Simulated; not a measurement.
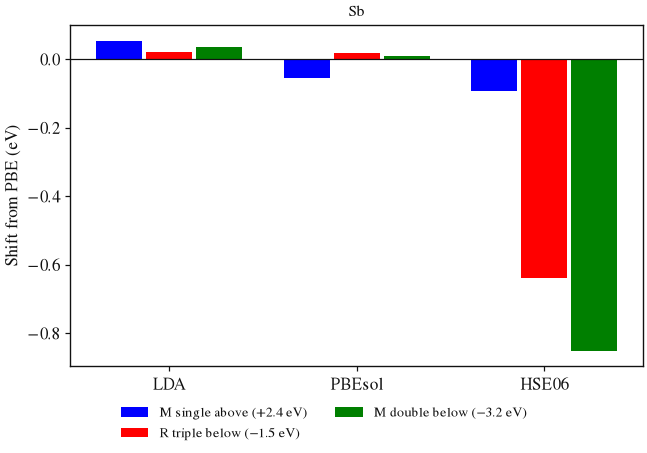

Levels near the Fermi level of simple cubic Sb, space group Pm-3m, 1 atom in the cell (cubic a = 3.160 Å), a metal, by four methods on one cell, as shifts from PBE. Each level is counted from the Fermi level of its run and named by k point, degeneracy (spin aside) and side; the legend gives its PBE energy.

Question: Which method departs most from PBE, and how?

Answer: HSE06: it moves M single above by −0.09 eV, R triple below by −0.64 eV and M double below by −0.85 eV. Exact exchange pushes filled levels down from the Fermi level and so widens the occupied bands. At these levels the other methods stay within 0.06 eV of PBE.

| method | M single above (eV) | R triple below (eV) | M double below (eV) |
| --- | --- | --- | --- |
| LDA | 2.50 | −1.44 | −3.20 |
| PBE | 2.45 | −1.46 | −3.24 |
| PBEsol | 2.39 | −1.44 | −3.23 |
| HSE06 | 2.35 | −2.10 | −4.09 |

Settings. LDA: built-in PAW, 8×8×8 k mesh, 420 eV cutoff, Fermi-Dirac smearing of 0.05 eV. PBE: built-in PAW, 8×8×8 k mesh, 420 eV cutoff, Fermi-Dirac smearing of 0.05 eV. PBEsol: built-in PAW, 8×8×8 k mesh, 420 eV cutoff, Fermi-Dirac smearing of 0.05 eV. HSE06: built-in PAW, 6×6×6 k mesh, 420 eV cutoff, Fermi-Dirac smearing of 0.05 eV. No run carries moments or holds spin-orbit coupling.

Spin-orbit coupling is left out, which matters for Sb. This isn't the form of Sb at room conditions, which is rhombohedral. LDA, PBEsol and HSE06: the PAW data sets were made with another functional. HSE06: the k mesh is thin for exact exchange. The meshes or smearings differ, which moves the Fermi levels.

Wall times: PBE single point, 0.9 s on one thread; PBEsol band structure, 1.1 s on 2 threads; LDA single point, 2 s on 2 threads; HSE06 single point, 16 s on one NVIDIA H100 GPU, with 2 threads. They ran on 1 to 2 threads of various AMD EPYC, Arm Neoverse and Intel Xeon processors, plus one NVIDIA H100 GPU for one of the runs. Each time covers all that its run computed. The hosts were shared with other jobs. The program was a development build.
